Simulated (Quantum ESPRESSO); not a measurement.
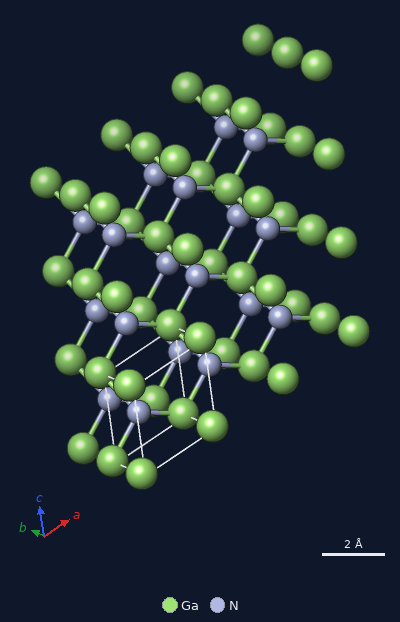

Figure 1. The input geometry (ball-and-stick view of the cell of the calculation, set on other vectors, repeated 3 × 2 × 3, seen slightly off an axis). An atom can appear more than once, as a periodic image.

GaN: projected density-of-states run

- system: GaN (2 atoms in the cell)
- method: Kohn-Sham DFT of a periodic cell, rev-vdW-DF2, GBRV 1.5 PBE, no spin polarisation (Quantum ESPRESSO 7.5)

The structure derives from a Materials Project entry.

**The input**
```
&CONTROL
  calculation = 'scf'
  prefix = 'pwscf'
  outdir = './tmp'
  pseudo_dir = './pseudo'
  tprnfor = .true.
  tstress = .true.
  disk_io = 'low'
/
&SYSTEM
  ibrav = 0
  nat = 2
  ntyp = 2
  ecutwfc = 45
  ecutrho = 360
  nbnd = 19
  input_dft = 'vdw-df2-b86r'
  occupations = 'smearing'
  smearing = 'mp'
  degauss = 0.00734986
/
&ELECTRONS
  conv_thr = 4d-10
  electron_maxstep = 120
  mixing_beta = 0.5
  diago_david_ndim = 4
  mixing_ndim = 4
/
ATOMIC_SPECIES
Ga    69.7230 ga_pbe_v1.4.uspp.F.UPF
N     14.0070 n_pbe_v1.2.uspp.F.UPF
CELL_PARAMETERS angstrom
   0.1762338800    2.1539029300    2.1171775100
   2.4553356000    0.1589258100    2.1344855800
   2.4741068700    2.1899822700    0.1401545300
ATOMIC_POSITIONS angstrom
Ga     0.2957426420    2.1778447784    2.0478066673
N      3.7097485005    3.3531664091    3.3632340577
K_POINTS automatic
9 9 9 0 0 0
```

**File nscf.in**
```
&CONTROL
  calculation = 'nscf'
  prefix = 'pwscf'
  outdir = './tmp'
  pseudo_dir = './pseudo'
  disk_io = 'low'
/
&SYSTEM
  ibrav = 0
  nat = 2
  ntyp = 2
  ecutwfc = 45
  ecutrho = 360
  nbnd = 19
  input_dft = 'vdw-df2-b86r'
  occupations = 'tetrahedra_opt'
/
&ELECTRONS
  conv_thr = 1d-08
  electron_maxstep = 120
  mixing_beta = 0.5
  diago_david_ndim = 4
  mixing_ndim = 4
/
ATOMIC_SPECIES
Ga    69.7230 ga_pbe_v1.4.uspp.F.UPF
N     14.0070 n_pbe_v1.2.uspp.F.UPF
CELL_PARAMETERS angstrom
   0.1762338800    2.1539029300    2.1171775100
   2.4553356000    0.1589258100    2.1344855800
   2.4741068700    2.1899822700    0.1401545300
ATOMIC_POSITIONS angstrom
Ga     0.2957426420    2.1778447784    2.0478066673
N      3.7097485005    3.3531664091    3.3632340577
K_POINTS automatic
14 14 14 0 0 0
```

**File projwfc.in**
```
&PROJWFC
  prefix = 'pwscf'
  outdir = './tmp'
  filpdos = 'p'
  Emin = -1
  Emax = 24
  DeltaE = 0.05
/
```

Hardware: 1 thread of Intel Xeon (Sapphire Rapids), 16 GiB of memory available, shared host.

Launch command:
```bash
OMP_NUM_THREADS=1 pw.x -in pw.in > pw.out
OMP_NUM_THREADS=1 pw.x -in nscf.in > nscf.out
OMP_NUM_THREADS=1 projwfc.x -in projwfc.in > projwfc.out
```

**Output**
```
This program is part of the open-source Quantum ESPRESSO suite
     for quantum simulation of materials; please cite
         "P. Giannozzi et al., J. Phys.:Condens. Matter 21 395502 (2009);
         "P. Giannozzi et al., J. Phys.:Condens. Matter 29 465901 (2017);
         "P. Giannozzi et al., J. Chem. Phys. 152 154105 (2020);
          URL
     in publications or presentations arising from this work. More details at

     IMPORTANT: XC functional enforced from input :
     Exchange-correlation= VDW-DF2-B86R
                           (   1   4  26   0   2   0   0)
     Any further DFT definition will be discarded
     Please, verify this is what you really want

     G-vector sticks info
     --------------------
     sticks:   dense  smooth     PW     G-vecs:    dense   smooth      PW
     Sum         855     433    151                15885     5627    1151

     Using Slab Decomposition

     bravais-lattice index     =            0
     lattice parameter (alat)  =       5.7171  a.u.
     unit-cell volume          =     137.4328 (a.u.)^3
     number of atoms/cell      =            2
     number of atomic types    =            2
     number of electrons       =        24.00
     number of Kohn-Sham states=           19
     kinetic-energy cutoff     =      45.0000  Ry
     charge density cutoff     =     360.0000  Ry
     scf convergence threshold =      4.0E-10
     mixing beta               =       0.5000
     number of iterations used =            4  plain     mixing
     Exchange-correlation= VDW-DF2-B86R
                           (   1   4  26   0   2   0   0)

     celldm(1)=   5.717100  celldm(2)=   0.000000  celldm(3)=   0.000000
     celldm(4)=   0.000000  celldm(5)=   0.000000  celldm(6)=   0.000000

     crystal axes: (cart. coord. in units of alat)
               a(1) = (   0.058252   0.711950   0.699810 )
               a(2) = (   0.811585   0.052531   0.705531 )
               a(3) = (   0.817790   0.723875   0.046327 )

     reciprocal axes: (cart. coord. in units 2 pi/alat)
               b(1) = ( -0.691103  0.733382  0.740382 )
               b(2) = (  0.643935 -0.774473  0.734306 )
               b(3) = (  0.632987  0.716357 -0.781473 )

     PseudoPot. # 1 for Ga read from file:
     ga_pbe_v1.4.uspp.F.UPF
     Pseudo is Ultrasoft + core correction, Zval = 19.0
     Generated by new atomic code, or converted to UPF format
     Using radial grid of  871 points,  6 beta functions with:
                l(1) =   0
                l(2) =   0
                l(3) =   1
                l(4) =   1
                l(5) =   2
                l(6) =   2
     Q(r) pseudized with  8 coefficients,  rinner =    1.250   1.250   1.250
                                                       1.250   1.250

     PseudoPot. # 2 for N  read from file:
     n_pbe_v1.2.uspp.F.UPF
     Pseudo is Ultrasoft + core correction, Zval =  5.0
     Generated by new atomic code, or converted to UPF format
     Using radial grid of  729 points,  4 beta functions with:
                l(1) =   0
                l(2) =   0
                l(3) =   1
                l(4) =   1
     Q(r) pseudized with  8 coefficients,  rinner =    0.900   0.900   0.900

     atomic species   valence    mass     pseudopotential
     Ga               19.00    69.72300     Ga( 1.00)
     N                 5.00    14.00700     N ( 1.00)

     No symmetry found

   Cartesian axes

     site n.     atom                  positions (alat units)
         1        Ga     tau(   1) = (   0.0977546   0.7198633   0.6768806  )
         2        N      tau(   2) = (   1.2262176   1.1083532   1.1116810  )

     number of k points=   365  Methfessel-Paxton smearing, width (Ry)=  0.0073

     Number of k-points >= 100: set verbosity='high' to print them.

     Dense  grid:    15885 G-vectors     FFT dimensions: (  36,  40,  40)

     Smooth grid:     5627 G-vectors     FFT dimensions: (  25,  27,  27)

     Initial potential from superposition of free atoms

     starting charge      23.0000, renormalised to      24.0000

     %%%%%%%%%%%%%%%%%%%%%%%%%%%%%%%%%%%%%%%%%%%%%%%%%%%%%%%%%%%%%%%%%%%%%%%%
     %                                                                      %
     % You are using vdW-DF, which was implemented by the Thonhauser group. %
     % Please cite the following two papers that made this development      %
     % possible and the two reviews that describe the various versions:     %
     %                                                                      %
     %   T. Thonhauser et al., PRL 115, 136402 (2015).                      %
     %   T. Thonhauser et al., PRB 76, 125112 (2007).                       %
     %   K. Berland et al., Rep. Prog. Phys. 78, 066501 (2015).             %
     %   D.C. Langreth et al., J. Phys.: Condens. Matter 21, 084203 (2009). %
     %                                                                      %
     % If you are calculating stress with vdW-DF, please also cite:         %
     %                                                                      %
     %   R. Sabatini et al., J. Phys.: Condens. Matter 24, 424209 (2012).   %
     %                                                                      %
     %%%%%%%%%%%%%%%%%%%%%%%%%%%%%%%%%%%%%%%%%%%%%%%%%%%%%%%%%%%%%%%%%%%%%%%%

     %%%%%%%%%%%%%%%%%%%%%%%%%%%%%%%%%%%%%%%%%%%%%%%%%%%%%%%%%%%%%%%%%%%%%%%%
     %                                                                      %
     %  vdW-DF NEWS:                                                        %
     %                                                                      %
     %  * vdW-DF3 is now available. DOI: 10.1021/acs.jctc.0c00471           %
     %    use with input_dft = 'vdW-DF3-opt1' or 'vdW-DF3-opt2'             %
     %                                                                      %
     %  * Unscreened and range-separated hybrid vdW-DF-cx functionals       %
     %    DOI: 10.1063/1.4986522 and 10.1088/1361-648X/ac2ad2               %
     %    use with input_dft = 'vdW-DF-cx0'    and 'vdW-DF-ahcx'            %
     %  * Unscreened and range-separated hybrid vdW-DF2-b86r functionals    %
     %    DOI: 10.1063/1.4986522 and DOI: 10.1103/PhysRevX.12.041003        %
     %    use with input_dft = 'vdW-DF2-br0' and 'vdW-DF2-ahbr'             %
     %                                                                      %
     %%%%%%%%%%%%%%%%%%%%%%%%%%%%%%%%%%%%%%%%%%%%%%%%%%%%%%%%%%%%%%%%%%%%%%%%

     Starting wfcs are   16 randomized atomic wfcs +    3 random wfcs

     Self-consistent Calculation

     iteration #  1     ecut=    45.00 Ry     beta= 0.50
     Davidson diagonalization with overlap
     ethr =  1.00E-02,  avg # of iterations =  4.2

     total energy              =    -431.43777198 Ry
     estimated scf accuracy    <       7.18799200 Ry

     iteration #  2     ecut=    45.00 Ry     beta= 0.50
     Davidson diagonalization with overlap
     ethr =  1.00E-02,  avg # of iterations =  2.0

     total energy              =    -434.71615208 Ry
     estimated scf accuracy    <       2.39736589 Ry

     iteration #  3     ecut=    45.00 Ry     beta= 0.50
     Davidson diagonalization with overlap
     ethr =  9.99E-03,  avg # of iterations =  1.3

     total energy              =    -434.98791911 Ry
     estimated scf accuracy    <       0.16228023 Ry

     iteration #  4     ecut=    45.00 Ry     beta= 0.50
     Davidson diagonalization with overlap
     ethr =  6.76E-04,  avg # of iterations =  1.0

     total energy              =    -434.96621094 Ry
     estimated scf accuracy    <       0.04850253 Ry

     iteration #  5     ecut=    45.00 Ry     beta= 0.50
     Davidson diagonalization with overlap
     ethr =  2.02E-04,  avg # of iterations =  2.1

     total energy              =    -434.97943189 Ry
     estimated scf accuracy    <       0.00200336 Ry

     iteration #  6     ecut=    45.00 Ry     beta= 0.50
     Davidson diagonalization with overlap
     ethr =  8.35E-06,  avg # of iterations =  2.6

     total energy              =    -434.97996743 Ry
     estimated scf accuracy    <       0.00002512 Ry

     iteration #  7     ecut=    45.00 Ry     beta= 0.50
     Davidson diagonalization with overlap
     ethr =  1.05E-07,  avg # of iterations =  2.8

     total energy              =    -434.97997673 Ry
     estimated scf accuracy    <       0.00000141 Ry

     iteration #  8     ecut=    45.00 Ry     beta= 0.50
     Davidson diagonalization with overlap
     ethr =  5.89E-09,  avg # of iterations =  2.3

     total energy              =    -434.97997715 Ry
     estimated scf accuracy    <       0.00000009 Ry

     iteration #  9     ecut=    45.00 Ry     beta= 0.50
     Davidson diagonalization with overlap
     ethr =  3.65E-10,  avg # of iterations =  2.0

     total energy              =    -434.97997717 Ry
     estimated scf accuracy    <          1.5E-09 Ry

     iteration # 10     ecut=    45.00 Ry     beta= 0.50
     Davidson diagonalization with overlap
     ethr =  6.05E-12,  avg # of iterations =  3.1

     End of self-consistent calculation

     Number of k-points >= 100: set verbosity='high' to print the bands.

     the Fermi energy is    13.5556 ev

!    total energy              =    -434.97997717 Ry
     estimated scf accuracy    <          1.7E-10 Ry
     smearing contrib. (-TS)   =       0.00000000 Ry
     internal energy E=F+TS    =    -434.97997717 Ry

     The total energy is F=E-TS. E is the sum of the following terms:
     one-electron contribution =    -324.32938118 Ry
     hartree contribution      =     176.02678323 Ry
     xc contribution           =     -53.71030414 Ry
     ewald contribution        =    -232.96707508 Ry

     convergence has been achieved in  10 iterations

     Forces acting on atoms (cartesian axes, Ry/au):

     atom    1 type  1   force =    -0.24511511   -0.15906686    0.13538395
     atom    2 type  2   force =     0.24511511    0.15906686   -0.13538395

     Total force =     0.455439     Total SCF correction =     0.000163

     Computing stress (Cartesian axis) and pressure

          total   stress  (Ry/bohr**3)                   (kbar)     P=      516.22
   0.00233470   0.00123384  -0.00204191          343.45      181.50     -300.37
   0.00123384   0.00447102  -0.00359507          181.50      657.71     -528.85
  -0.00204191  -0.00359507   0.00372177         -300.37     -528.85      547.49

=------------------------------------------------------------------------------=
   JOB DONE.
=------------------------------------------------------------------------------=
```

**File projwfc.out**
```
This program is part of the open-source Quantum ESPRESSO suite
     for quantum simulation of materials; please cite
         "P. Giannozzi et al., J. Phys.:Condens. Matter 21 395502 (2009);
         "P. Giannozzi et al., J. Phys.:Condens. Matter 29 465901 (2017);
         "P. Giannozzi et al., J. Chem. Phys. 152 154105 (2020);
          URL
     in publications or presentations arising from this work. More details at

     ./tmp/pwscf.save/

     IMPORTANT: XC functional enforced from input :
     Exchange-correlation= VDW-DF2-B86R
                           (   1   4  26   0   2   0   0)
     Any further DFT definition will be discarded
     Please, verify this is what you really want

     G-vector sticks info
     --------------------
     sticks:   dense  smooth     PW     G-vecs:    dense   smooth      PW
     Sum         855     433    151                15885     5627    1181

     Using Slab Decomposition

     %%%%%%%%%%%%%%%%%%%%%%%%%%%%%%%%%%%%%%%%%%%%%%%%%%%%%%%%%%%%%%%%%%%%%%%%
     %                                                                      %
     % You are using vdW-DF, which was implemented by the Thonhauser group. %
     % Please cite the following two papers that made this development      %
     % possible and the two reviews that describe the various versions:     %
     %                                                                      %
     %   T. Thonhauser et al., PRL 115, 136402 (2015).                      %
     %   T. Thonhauser et al., PRB 76, 125112 (2007).                       %
     %   K. Berland et al., Rep. Prog. Phys. 78, 066501 (2015).             %
     %   D.C. Langreth et al., J. Phys.: Condens. Matter 21, 084203 (2009). %
     %                                                                      %
     % If you are calculating stress with vdW-DF, please also cite:         %
     %                                                                      %
     %   R. Sabatini et al., J. Phys.: Condens. Matter 24, 424209 (2012).   %
     %                                                                      %
     %%%%%%%%%%%%%%%%%%%%%%%%%%%%%%%%%%%%%%%%%%%%%%%%%%%%%%%%%%%%%%%%%%%%%%%%

     %%%%%%%%%%%%%%%%%%%%%%%%%%%%%%%%%%%%%%%%%%%%%%%%%%%%%%%%%%%%%%%%%%%%%%%%
     %                                                                      %
     %  vdW-DF NEWS:                                                        %
     %                                                                      %
     %  * vdW-DF3 is now available. DOI: 10.1021/acs.jctc.0c00471           %
     %    use with input_dft = 'vdW-DF3-opt1' or 'vdW-DF3-opt2'             %
     %                                                                      %
     %  * Unscreened and range-separated hybrid vdW-DF-cx functionals       %
     %    DOI: 10.1063/1.4986522 and 10.1088/1361-648X/ac2ad2               %
     %    use with input_dft = 'vdW-DF-cx0'    and 'vdW-DF-ahcx'            %
     %  * Unscreened and range-separated hybrid vdW-DF2-b86r functionals    %
     %    DOI: 10.1063/1.4986522 and DOI: 10.1103/PhysRevX.12.041003        %
     %    use with input_dft = 'vdW-DF2-br0' and 'vdW-DF2-ahbr'             %
     %                                                                      %
     %%%%%%%%%%%%%%%%%%%%%%%%%%%%%%%%%%%%%%%%%%%%%%%%%%%%%%%%%%%%%%%%%%%%%%%%

     Optimized tetrahedron method (read from file)
     [opt_tetra]  Optimized tetrahedron method is used.

     Calling projwave ....

  Problem Sizes
  natomwfc =           16
  nbnd     =           19
  nkstot   =         1376
  npwx     =          716
  nkb      =           26

     Atomic states used for projection
     (read from pseudopotential files):

     state #   1: atom   1 (Ga ), wfc  1 (l=1 m= 1)
     state #   2: atom   1 (Ga ), wfc  1 (l=1 m= 2)
     state #   3: atom   1 (Ga ), wfc  1 (l=1 m= 3)
     state #   4: atom   1 (Ga ), wfc  2 (l=2 m= 1)
     state #   5: atom   1 (Ga ), wfc  2 (l=2 m= 2)
     state #   6: atom   1 (Ga ), wfc  2 (l=2 m= 3)
     state #   7: atom   1 (Ga ), wfc  2 (l=2 m= 4)
     state #   8: atom   1 (Ga ), wfc  2 (l=2 m= 5)
     state #   9: atom   1 (Ga ), wfc  3 (l=0 m= 1)
     state #  10: atom   1 (Ga ), wfc  4 (l=1 m= 1)
     state #  11: atom   1 (Ga ), wfc  4 (l=1 m= 2)
     state #  12: atom   1 (Ga ), wfc  4 (l=1 m= 3)
     state #  13: atom   2 (N  ), wfc  1 (l=0 m= 1)
     state #  14: atom   2 (N  ), wfc  2 (l=1 m= 1)
     state #  15: atom   2 (N  ), wfc  2 (l=1 m= 2)
     state #  16: atom   2 (N  ), wfc  2 (l=1 m= 3)

[... projections at each k point ...]
Lowdin Charges:

     Atom #   1: total charge =  18.2480, s =  0.7358,
     Atom #   1: total charge =  18.2480, p =  7.5427, pz=  2.5013, px=  2.5299, py=  2.5114,
     Atom #   1: total charge =  18.2480, d =  9.9695, dz2=  1.9974, dxz=  1.9926, dyz=  1.9906, dx2-y2=  1.9975, dxy=  1.9915,
     Atom #   2: total charge =   5.7244, s =  1.3748,
     Atom #   2: total charge =   5.7244, p =  4.3496, pz=  1.4681, px=  1.4103, py=  1.4712,
     Atom #   2: total charge =   5.7244, d =  0.0000, dz2=  0.0000, dxz=  0.0000, dyz=  0.0000, dx2-y2=  0.0000, dxy=  0.0000,
     Spilling Parameter:   0.0011

=------------------------------------------------------------------------------=
   JOB DONE.
=------------------------------------------------------------------------------=
```

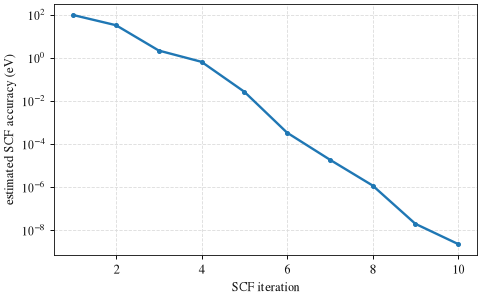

Figure 2. Convergence of the self-consistent field: estimated SCF accuracy against the iteration. The field takes 10 iterations in all.

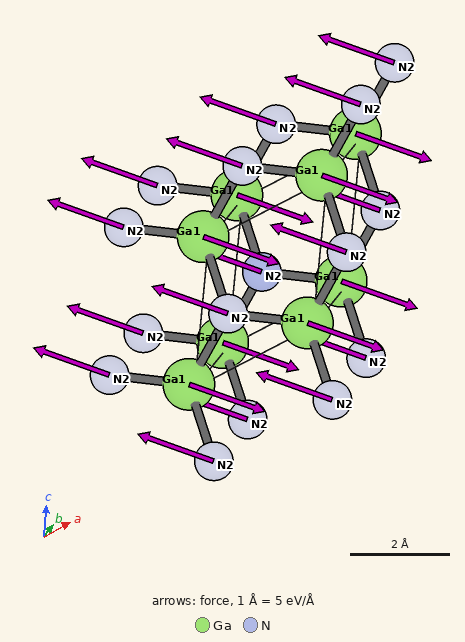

Figure 3. Forces on the atoms as pink arrows (ball-and-stick view of the cell of the calculation, set on other vectors, seen slightly off an axis; neighbours outside the cell are drawn fainter; atoms are numbered from 1 in the order of the input). The largest act on Ga1 (8.28 eV/Å); N2 (8.28 eV/Å). The geometry is not a stationary point of this energy.

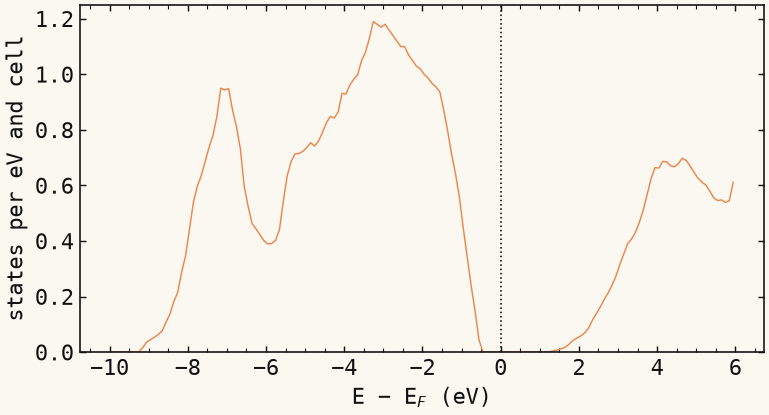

Figure 4. Density of states from the levels on the mesh of the run, whose fine structure reflects that mesh, with energies from the Fermi level of the run. At the top of the window the curve may fall because the computed bands end.

**Summary**

```tsv
quantity	value
outcome	converged
space group (tolerance 0.01 Å)	P1 (1)
electrons treated	24
free energy	−5918.2041 eV
Fermi energy	13.556 eV
gap on the k-point mesh	1.67 eV
pressure	51.62 GPa
largest force (length of the vector)	8.280 eV/Å
wall time	7.4 min
peak memory	0.32 GiB
```

Settings chosen away from the usual ones: diago_david_ndim set to 4; mixing_ndim set to 4. Further notes kept with the run: potentials made for another functional. Points of doubt noted for this run: potentials made for another functional.
